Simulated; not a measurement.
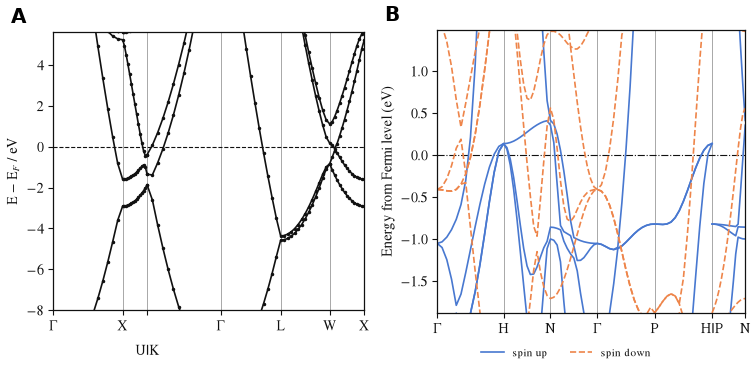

Two computed band structures (energies from the Fermi level, put mid-gap where there is a gap).

> Match each plot to its system.
1. Fe, space group Im-3m, 1 atom in the cell; PBEsol, the program
2. Al, space group Fm-3m (No. 225), 1 atom in the cell; PBE, the program

A is 2 (Al: metal, path Γ–X–U|K–Γ–L–W–X); B is 1 (Fe: metal, path Γ–H–N–Γ–P–H|P–N).

Of two timed runs behind this, the shorter took 13 s of wall time and the longer 23 s, on one thread of Arm Neoverse V2 or Intel Xeon Platinum 8259CL (Skylake/Cascade Lake). The hosts were shared, and the program was a development build.
